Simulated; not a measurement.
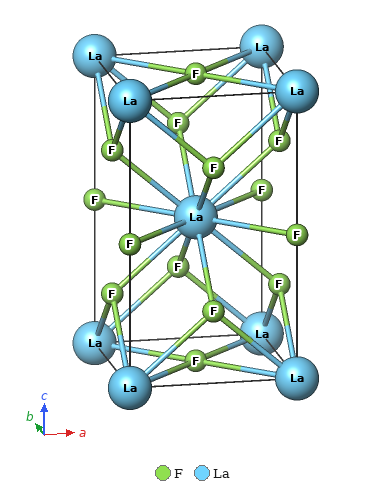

The image is a ball-and-stick drawing of a crystal, viewed slightly off an axis. The parallelepiped is the conventional unit cell. Cell: a = 3.80 Å, b = 3.80 Å, c = 6.63 Å, α = 90.00°, β = 90.00°, γ = 90.00°.

The structure is an entry, possibly a prediction, of the Crystallography Open Database, scaled to 102.3 % of the listed volume; no relaxation was done. A calculation with the program used it as input.

**Summary of the structure:**

The formula is LaF3. Its lattice is body-centred tetragonal, its space group I4/mmm (No. 139). Atoms per cell: 8 (2 La, 6 F). Each F atom is coordinated by four La at about 2.5 to 2.7 Å. Each La is bonded to twelve F in a distorted cuboctahedral arrangement at about 2.5 to 2.7 Å. The bonds build a three-dimensional framework.

Method used: DFT, PAW plane waves, PBE. It ran with plane-wave cutoff 420 eV, k-points about 0.24 Å⁻¹ apart, Fermi-Dirac smearing of 0.1 eV, no spin polarisation.

**What does the calculation say: metal or gapped?**

An insulator at this level, with a gap of 5.22 eV on the k-mesh.

**What charge does Bader's analysis assign to each element?**

La +2.33 e; F -0.78 e.

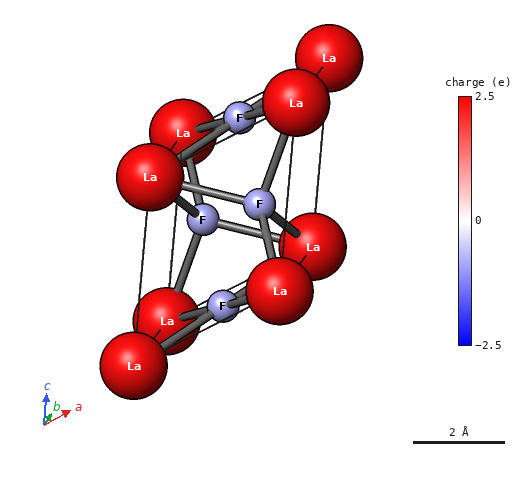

The atoms coloured by those charges. The run's cell of 4 atoms is drawn, so axes and origin can differ from the first picture.

**Has the structure come to rest?**

No. All forces vanish to within 0.01 eV/Å. The pressure is 7.5 GPa, so the cell would expand.

The run behind this (4 atoms in its input) took 12 s on one thread (processor not recorded). The program was a development build.
